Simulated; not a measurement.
# Single-point calculation of SiO2

- system: SiO2 (9 atoms in the cell)
- method: DFT, PBE, dispersion d3bj, plane waves, PAW

The structure derives from an entry of the Crystallography Open Database.

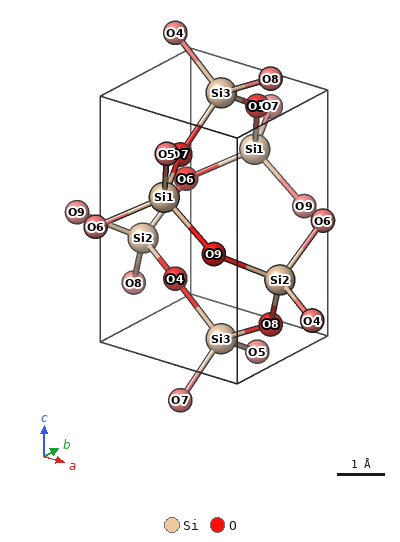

*The input geometry (ball-and-stick view of the cell of the calculation, seen at an oblique angle; neighbours outside the cell are drawn fainter; atoms are numbered from 1 in the order of the input). An atom can appear more than once, as a periodic image.*

Near neighbours in the periodic cell (some may lie outside the picture): Si has 4 O at 1.62 to 1.63 Å; O has 2 Si at 1.62 to 1.63 Å.

**What the run reported**

| quantity | value |
| --- | --- |
| outcome | refused by the program |
| space group (tolerance 0.01 Å) | P1 (1) |
| hardware | 2 threads of Intel Xeon (Granite Rapids), 192 GiB of memory available, shared host |

**What went wrong**

A setting was made wrong on purpose: no occupation method (`scf.occupations`). The program refused the input: “YAML parse error: `scf.occupations.method` is required: fixed only where the cell keeps a band gap throughout the run, explicit beside scf.occupations.values (under evaluate: without them), else a smearing such as fermi_dirac (scf.occupations.width is optional; its entry in the input reference gives the default)”

**Input**
```yaml
crystal:
  lattice:
    - [4.9152816797, 0.0, 0.0]
    - [-2.4576408399, 4.2567588014, 0.0]
    - [0.0, 0.0, 5.4220874377]
  atoms:
    - { symbol: Si, position: [0.4657447772, 0.0026331948, 0.6675360926] }
    - { symbol: Si, position: [0.0033205587, 0.4669584156, 0.3322369541] }
    - { symbol: Si, position: [0.5317128644, 0.5310255006, 0.0002269532] }
    - { symbol: O, position: [0.2785584417, 0.4080495797, 0.2253840193] }
    - { symbol: O, position: [0.5786127761, 0.8599731406, 0.8914901625] }
    - { symbol: O, position: [0.1389750676, 0.7379664375, 0.5438108319] }
    - { symbol: O, position: [0.4036864622, 0.2739156889, 0.7781975854] }
    - { symbol: O, position: [0.8623758111, 0.5779137602, 0.1055536041] }
    - { symbol: O, position: [0.7364253712, 0.1410981028, 0.4555637968] }
basis:
  ecutwfc: 420
kpoints:
  mp_grid: { grid: [6, 6, 4] }
hamiltonian:
  xc: pbe
  dispersion: d3bj
scf:
  max_iter: 100
output:
  forces: true
  eigenvalues: true
  stress: true
```

Run as:
```bash
dft run input.yaml --threads 2 --pin off --max-ram 5120MiB --backend cpu --events-out ev --progress --plain --runs-dir out
```

**Output**
```
Error: YAML parse error: `scf.occupations.method` is required: fixed only where the cell keeps a band gap throughout the run, explicit beside scf.occupations.values (under evaluate: without them), else a smearing such as fermi_dirac (scf.occupations.width is optional; its entry in the input reference gives the default)
```

Run time: the run behind this (9 atoms in its input) lasted 0.02 s of wall time on 2 threads of Intel Xeon 6975P-C (Granite Rapids). The machine was shared, so the time is rough. The program was a development build.
